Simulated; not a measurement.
Here is a crystal structure:

```yaml
crystal:
  lattice:
    - [8.66808, 0.00000, 0.00000]
    - [-4.33404, 7.50678, 0.00000]
    - [0.00000, 0.00000, 23.50411]
  atoms:
    - { symbol: Sb, position: [0.50000, 0.00000, 0.34726] }
    - { symbol: Sb, position: [0.50000, 0.50000, 0.34726] }
    - { symbol: Sb, position: [0.00000, 0.00000, 0.34726] }
    - { symbol: Sb, position: [0.00000, 0.50000, 0.34726] }
    - { symbol: Ga, position: [0.16667, 0.83333, 0.38490] }
    - { symbol: Ga, position: [0.16667, 0.33333, 0.38490] }
    - { symbol: Ga, position: [0.66667, 0.83333, 0.38490] }
    - { symbol: Ga, position: [0.66667, 0.33333, 0.38490] }
    - { symbol: Sb, position: [0.66124, 0.82405, 0.50419] }
    - { symbol: Sb, position: [0.63299, 0.31218, 0.50496] }
    - { symbol: Sb, position: [0.17568, 0.84103, 0.50011] }
    - { symbol: Sb, position: [0.16788, 0.30535, 0.50395] }
    - { symbol: Ga, position: [0.31820, 0.64605, 0.52589] }
    - { symbol: Ga, position: [0.31988, 0.14545, 0.56437] }
    - { symbol: Ga, position: [0.83655, 0.65443, 0.52862] }
    - { symbol: Ga, position: [0.82769, 0.16669, 0.52653] }
    - { symbol: Se, position: [0.89370, 0.73704, 0.64327] }
    - { symbol: H, position: [0.00777, 0.65641, 0.65274] }
    - { symbol: H, position: [0.05813, 0.90863, 0.62440] }
```

Work out the structure from the coordinates.

Answer. It has the composition Ga$_{8}$Sb$_{8}$H$_{2}$Se. One cell contains 8 Ga, 8 Sb, 2 H, 1 Se, 19 atoms in all. About every Se there are two H and one Ga in a trigonal pyramidal arrangement (1.49 to 1.52 Å to H, 2.77 Å to Ga). About every H there is one Se at 1.49 to 1.52 Å. The bonds build Ga8Sb8H2Se layers parallel to (001).

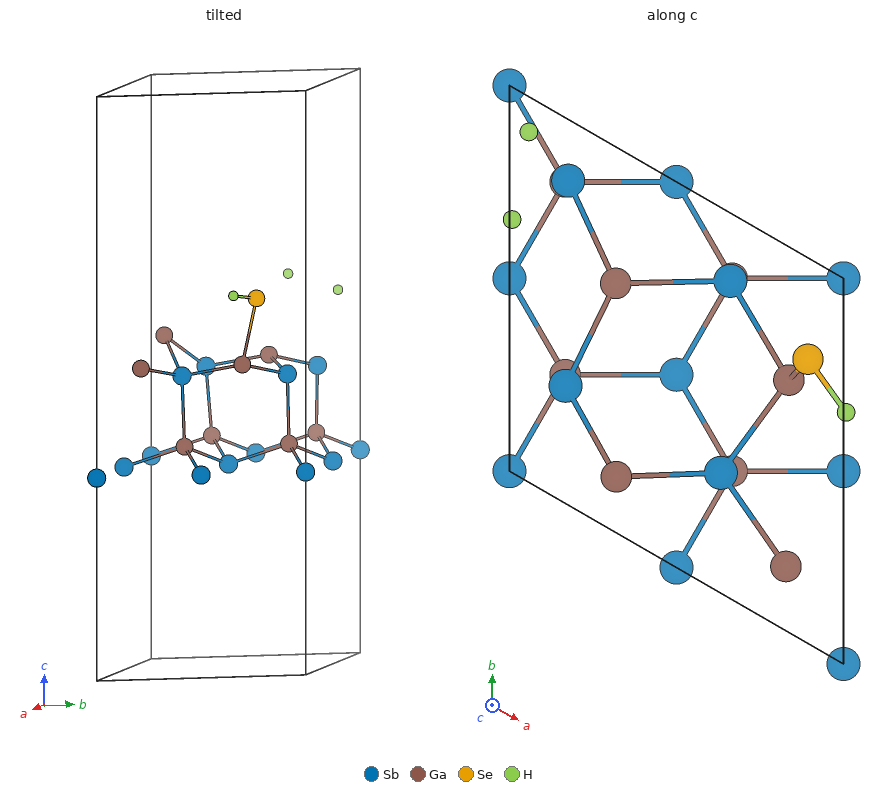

The figure gives a ball-and-stick picture of the atoms, viewed slightly off an axis and along the c axis. The simulation cell is outlined; an atom on or near a face, edge or corner is repeated at each equivalent position. Colours: gallium brown, antimony blue, hydrogen green, selenium orange.

It goes back to a structure as deposited in the Crystallography Open Database, from which, or from its relaxed cell, a slab was cut and an adsorbate added. Earlier steps of the study may have refined or changed the cell and positions. It was run through an electronic-structure code as a DFT input.

The PBE+D3(BJ) single point behind this (19 atoms in its input) needed 29 s of wall time on 4 threads of Intel Xeon 6975P-C (Granite Rapids), with a peak memory of 4 GiB. Launch command: `dft run input.yaml --threads 4 --pin off --max-ram 10240MiB --backend cpu --events-out ev --progress --plain --runs-dir out`. The host was shared, and the program was a development build.
